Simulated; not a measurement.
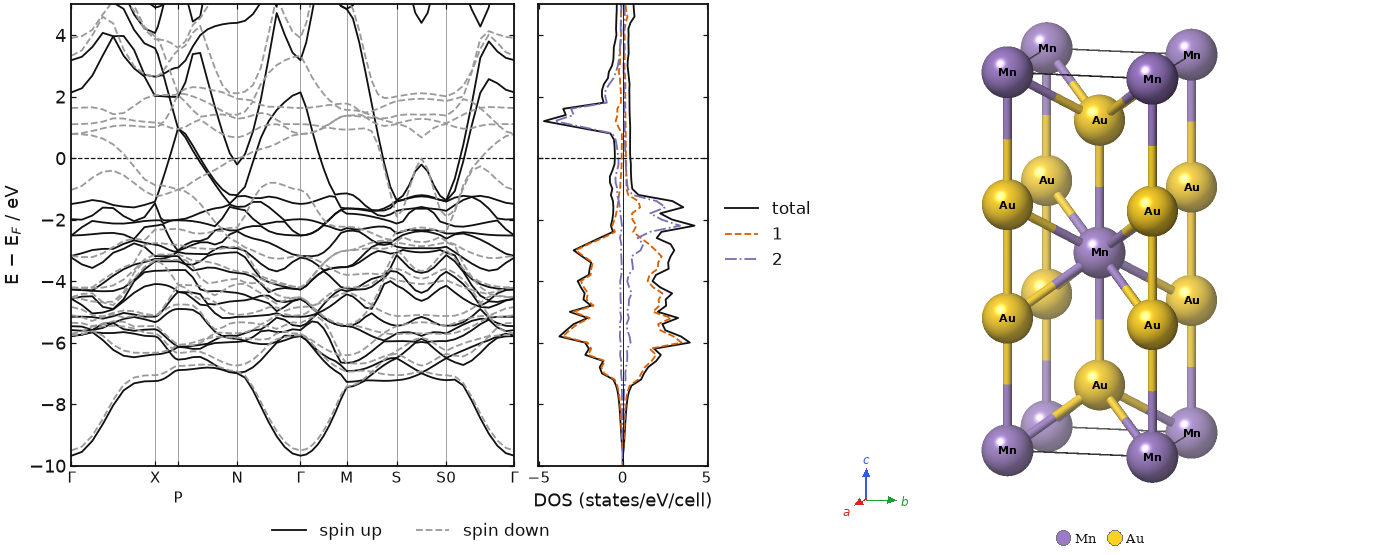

Band structure and density of states, beside the structure. Energies are counted from the Fermi level. The path runs straight from each named point to the next. The partial curves are projected on Löwdin-orthogonalised atomic shells. Spin-down states are drawn negative.

Calculation on MnAu2, space group I4/mmm, 3 atoms in the cell; a = 4.91 Å, b = 4.91 Å, c = 4.91 Å, α = 139.95°, β = 139.95°, γ = 57.93°.

Computed with an electronic-structure code: DFT, PBE, PAW with the program's default frozen-core files, scalar-relativistic, spin-polarised, 11×11×14 k mesh, 420 eV cutoff, Fermi-Dirac smearing of 0.05 eV.

Q: The numbered curves are projections. Which is which? The candidates: Au, Mn.

A: 1 is Au; 2 is Mn.

Q: Is there a gap at the Fermi level?

A: A metal: 3 spin-up and 1 spin-down bands cross the Fermi level along this path.

The atoms aren't at rest in this cell (largest force 2.1 eV/Å), so the relaxed material can differ. The cell is at 9 GPa in this functional. Spin-orbit coupling is left out, which matters for Au.

Cost: the run behind this (3 atoms in its input) needed 1.9 min on one thread (processor not recorded). The program was a development build.
